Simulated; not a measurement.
A series of calculations on Ti$_{2}$C

## 1. Relaxation

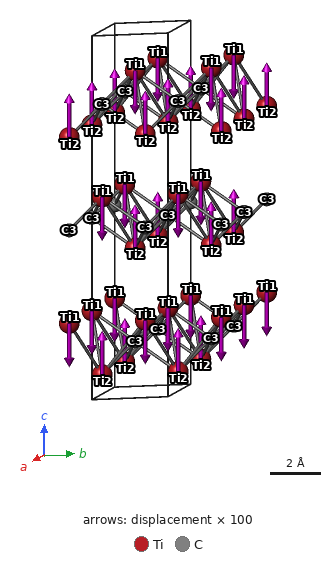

This is a relaxation of solid Ti₂C (set up in R-3m). The starting structure is drawn; purple arrows show the displacements (the part carried along by the change of the cell is left out), magnified 100 times.

A ball-and-stick model of the conventional cell (3 times the calculation's cell), repeated 2 × 2 × 1 with one cell outlined, seen slightly off an axis. Lengths and directions refer to the drawn axes.

Case: volume × 1.06, shape and atoms relaxed.

All numbers below come from DFT PBE, scalar-relativistic, plane waves, PAW. Set-up: plane-wave cutoff 420 eV; k-point mesh 18 × 18 × 18; occupations gaussian; smearing width 0.1 eV; no spin polarisation; cell relaxed at fixed volume; force threshold 0.01 eV/Å; at most 30 steps.

### What happened in the run?

The largest moves relative to the cell, 0.018 Å, are those of Ti1 and Ti2. Ti1 goes along −c. C stays in place. The drawn cell changes at constant volume: a = b 3.138 → 3.130 Å (−0.2 %), c 14.826 → 14.898 Å (+0.5 %). Among the contacts that change: Ti1–Ti2 2.926 → 2.903 Å, Ti1–C3 2.145 → 2.135 Å, Ti1–Ti1 3.138 → 3.130 Å. The space group stays R-3m (No. 166). After 2 accepted moves (3 points after the start) the energy has fallen by 1.8 meV per atom. Largest force component: 0.3 eV/Å at the start, 0.0046 eV/Å at the end. Pressure: −8.19 GPa at the start and −6.74 GPa at the end. The SCF was repeated once at an unchanged geometry on a basis and grid sized afresh for the cell, which shifted the energy by less than 0.05 meV per atom at most. The run took 100 s on 1 thread of Intel(R) Xeon(R) Platinum 8259CL CPU @ 2.50GHz (Skylake/Cascade Lake) (shared host), peak memory 0.74 GiB.

## 2. Relaxation

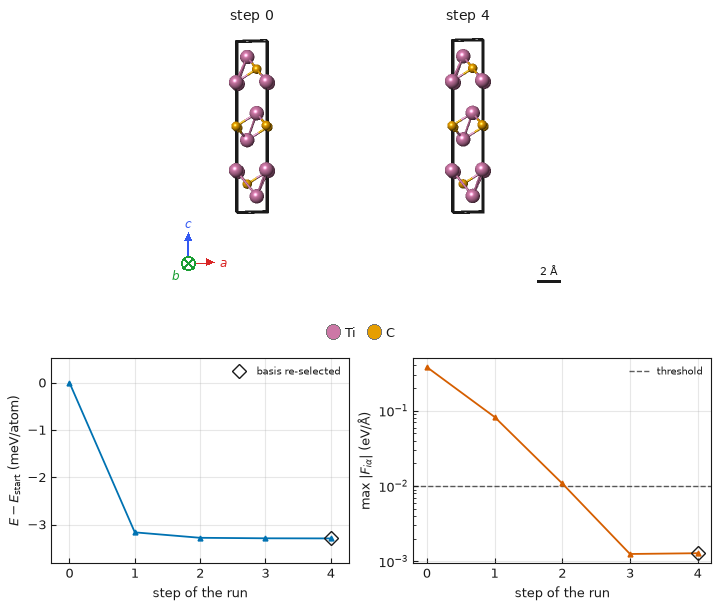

First and last geometry of a relaxation of a crystal of Ti2C (set up in R-3m), with the history of the run. A ball-and-stick model of the conventional cell (3 times the calculation's cell), seen from a free direction. Lengths and directions refer to the drawn axes.

Case: volume × 1.10, shape and atoms relaxed.

Computed with DFT PBE, scalar-relativistic, plane waves, PAW.

The input:
```yaml
crystal:
  lattice:
    - [1.5844405038, 0.9147771514, 5.0278175797]
    - [-1.5844405038, 0.9147771514, 5.0278175797]
    - [0.0, -1.8295543028, 5.0278175797]
  atoms:
    - { symbol: Ti, position: [0.2429350238, 0.2429350238, 0.2429350238] }
    - { symbol: Ti, position: [0.7570649762, 0.7570649762, 0.7570649762] }
    - { symbol: C, position: [0.5, 0.5, 0.5] }
basis:
  ecutwfc: 420
kpoints:
  mp_grid: { grid: [18, 18, 18] }
hamiltonian:
  xc: pbe
scf:
  occupations: { method: gaussian, width: 0.1 }
output:
  forces: true
  stress: true
  eigenvalues: true
relax:
  adjacent_minimum: "off"
  f_tol: 0.01
  max_steps: 30
  cell: { stress_tol: 0.1, fix: [volume] }
```

Command:
```bash
dft run input.yaml --threads 1 --pin off --max-ram 2560MiB --backend cpu --events-out ev --progress --plain --runs-dir out
```

### Read the history and describe the run.

It converged. The largest moves relative to the cell, 0.025 Å, are those of Ti1 and Ti2. Ti1 goes along −c. C stays in place. The drawn cell changes at constant volume: a = b 3.169 → 3.159 Å (−0.3 %), c 15.083 → 15.181 Å (+0.6 %). Near-neighbour distances that change, for instance: Ti1–Ti2 2.940 → 2.909 Å, Ti1–C3 2.161 → 2.147 Å, Ti1–Ti1 3.169 → 3.159 Å. The space group stays R-3m (No. 166). The energy falls by 3.3 meV per atom in 3 accepted moves (4 points after the start). Largest force component: 0.38 eV/Å at the start, 0.0013 eV/Å at the end. The pressure goes from −11.97 to −10.03 GPa. The SCF was repeated once at an unchanged geometry on a basis and grid sized afresh for the cell, which shifted the energy by less than 0.05 meV per atom at most.

| step | E − E(0), meV/atom | largest force component, eV/Å | pressure, GPa | note |
| --- | --- | --- | --- | --- |
| 0 | 0.00 | 0.3807 | -11.97 |  |
| 1 | -3.17 | 0.0829 | -9.66 |  |
| 2 | -3.28 | 0.0108 | -10.02 |  |
| 3 | -3.29 | 0.0013 | -10.03 |  |
| 4 | -3.29 | 0.0013 | -10.03 | same geometry, new basis |

## 3. A change

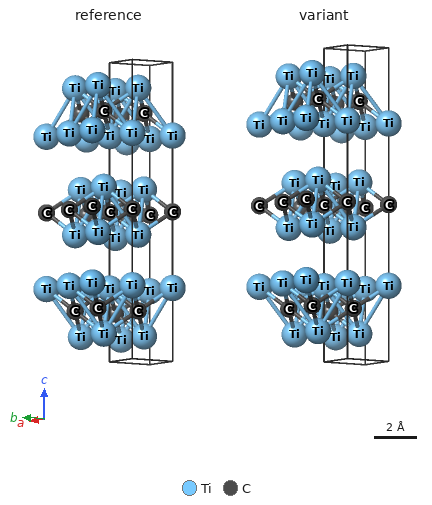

Left: solid Ti₂C (set up in R-3m). Right: the same structure after one change, at the same scale. The picture is a ball-and-stick view of the conventional cell (3 times the calculation's cell), repeated 2 × 2 × 1 with one cell outlined, seen from a free direction. Lengths and directions refer to the drawn axes.

Level of theory: DFT PBE, scalar-relativistic, plane waves, PAW. (plane-wave cutoff 420 eV; k-point mesh 18 × 18 × 18; occupations gaussian; smearing width 0.1 eV; no spin polarisation)

> Which change leads from the left to the right?

The volume is changed by +10.0 %. The cell's shape and the atoms are relaxed at that volume.

> And its effect?

The volume changes by +10.0 %, with a = b 3.084 → 3.159 Å (+2.4 %), c 14.482 → 15.181 Å (+4.8 %). The largest moves relative to the cell, 0.061 Å, are those of Ti atoms. C stays in place. Some distances before and after: C–Ti 2.113 → 2.147 Å, Ti–Ti 2.891 → 2.909 Å. The space group stays R-3m (No. 166). It costs 45.8 meV per atom. Pressure: 0.0 GPa before, −10.0 GPa after.
